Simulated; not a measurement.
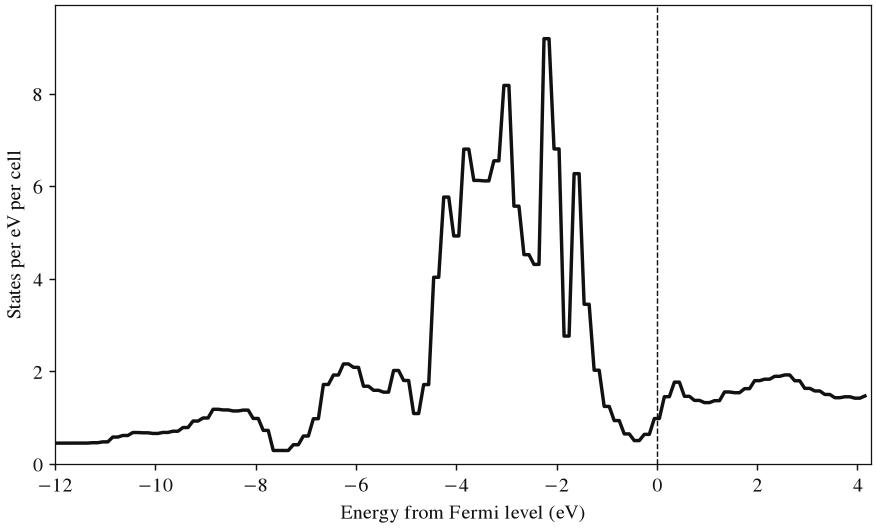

Density of states. Energies are counted from the Fermi level.

Input of the run:

```yaml
crystal:
  lattice:
    - [2.94277066, 0.0, 0.0]
    - [0.0, 3.28032554, 0.0]
    - [0.0, 0.0, 4.67744676]
  atoms:
    - { symbol: Ni, position: [0.5, 0.5, 0.34249559], spin: 1.0 }
    - { symbol: Ni, position: [0.0, 0.0, 0.65750441], spin: 1.0 }
    - { symbol: Si, position: [0.5, 0.5, 0.84314316] }
    - { symbol: Si, position: [0.0, 0.0, 0.15685684] }
kpoints:
  mp_grid: { grid: [9, 8, 6] }
scf:
  occupations: { method: fermi_dirac, width: 0.05 }
hamiltonian:
  xc: pbesol
  pseudopotentials: { kind: all_electron, lapw: { basis_error: 0.002 } }
magnetization:
  spin_polarized: true
output:
  forces: true
  stress: true
  eigenvalues: true
  dos: { projected: false, de: 0.2, e_range: [-14, 6] }
```

System: NiSi, space group Pmmn, 4 atoms in the cell.

PBEsol, all-electron LAPW, collinear spin, ferromagnetic start that ends with little or no moment, no spin-orbit coupling, 9×8×6 k mesh in the self-consistent step, Fermi-Dirac smearing of 0.05 eV.

> What is the density of states at the Fermi level?

It is a metal. The density of states is about 0.99 per eV and cell at the Fermi level (mean within 0.1 eV) and changes fast nearby: within 0.3 eV it runs from 0.57 to 1.6 per eV and cell.

The density of states comes from the program's own step for it, whose mesh and broadening can differ from those of the self-consistent step. The cell is a database's computed one.

The run behind this (4 atoms in its input) took 30 s on 4 threads of Intel Xeon Platinum 8259CL (Skylake/Cascade Lake), with a peak memory of 0.96 GiB. The command was `dft run input.yaml --threads 4 --pin off --max-ram 12288MiB --backend cpu --events-out ev --progress --plain --runs-dir out`. The host was shared, so the time is rough. The program was a development build.
